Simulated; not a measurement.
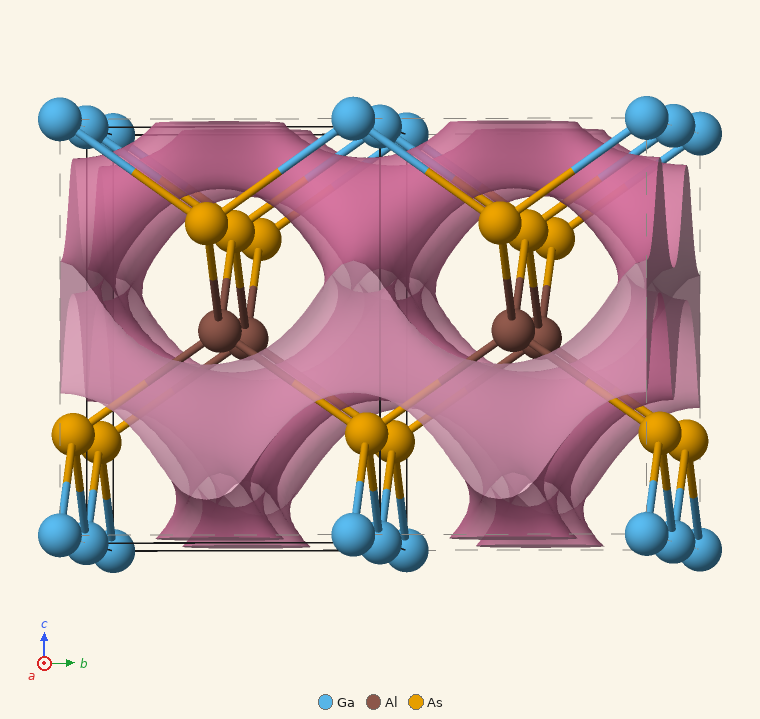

Crystal voids of AlGaAs₂ (P-4m2): the pink surface encloses the regions where the procrystal electron density, the sum of the densities of spherically averaged neutral Hartree-Fock atoms, is below 0.01 e/bohr³ (2×2×1 cells, view from a free direction). No self-consistent density enters. Pale faces close the region where the drawn box cuts it. The usual level for crystal voids is 0.002 e/bohr³; this crystal has almost no region below it, so a higher level is used, which marks the interstitial space of lowest density.

Source of the atomic positions: coordinates from a relaxation with DFT PBE, scalar-relativistic, plane waves, PAW.

```yaml
crystal:
  lattice:
    - [4.05856, 0.00000, 0.00000]
    - [0.00000, 4.05856, 0.00000]
    - [0.00000, 0.00000, 5.73262]
  atoms:
    - { symbol: Ga, position: [0.00000, 0.00000, 0.00000] }
    - { symbol: Al, position: [0.50000, 0.50000, 0.50000] }
    - { symbol: As, position: [0.00000, 0.50000, 0.74842] }
    - { symbol: As, position: [0.50000, 0.00000, 0.25158] }
```

### What share of the cell is void by this measure?

The voids take about 19 % of the cell (18 Å³ of 94.4 Å³) and are bounded by about 51 Å² of surface per cell.

### What shape does the empty space take in three dimensions?

Where they connect, they form a three-dimensional network.

### How low does the density fall, and where?

To about 0.0057 e/bohr³ near 0.00, 0.50, 0.25 (fractional), 2.5 Å from the nearest nucleus.

### At what density do the voids first join through the crystal?

At about 0.0074 e/bohr³, as a three-dimensional network.

Cost: the PBE cell relaxation behind this (8 atoms in its input) took 2.5 min on one thread of Intel Xeon Platinum 8259CL (Skylake/Cascade Lake), with a peak memory of 0.71 GiB. The command was `dft run input.yaml --threads 1 --pin off --max-ram 2560MiB --backend cpu --events-out ev --progress --plain --runs-dir out`. The host was shared, and the program was a development build.
